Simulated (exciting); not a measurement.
System: bcc Sn, space group Im-3m, 1 atom in the primitive cell.

Space group Im-3m (No. 229). a = 3.839 Å, b = 3.839 Å, c = 3.839 Å, α = 90.00°, β = 90.00°, γ = 90.00°
```csv
atom,site,symmetry,x,y,z
Sn,2a,m-3m,0.0000,0.0000,0.0000
```

Computed with exciting sodium: PBE, all-electron LAPW+lo, shipped species files, valence relativity iora*, no spin polarisation, no spin-orbit coupling, 10×10×10 k mesh, Methfessel-Paxton smearing of 0.1 eV.

What does the calculation give for the electronic structure? The path is Γ–H–N–Γ–P–H|P–N.

A metal: 3 bands cross the Fermi level along this path. Bands cross the Fermi level on every line of the path. The density of states at the Fermi level is about 0.64 per eV and cell (mean within 0.25 eV).

Spin-orbit coupling is left out, which matters for Sn. This isn't the form of Sn at room conditions, which is tetragonal (white tin).

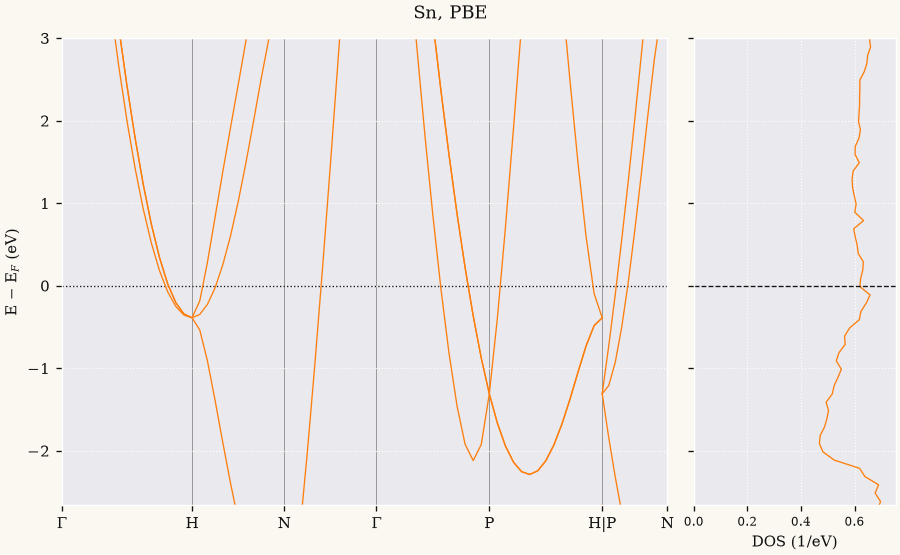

Band structure and density of states. Energies are counted from the Fermi level.

The PBE band structure behind this needed 50 s on one thread of Arm Neoverse V2. Command: `OMP_NUM_THREADS=1 exciting_smp`. The host was shared with other jobs.
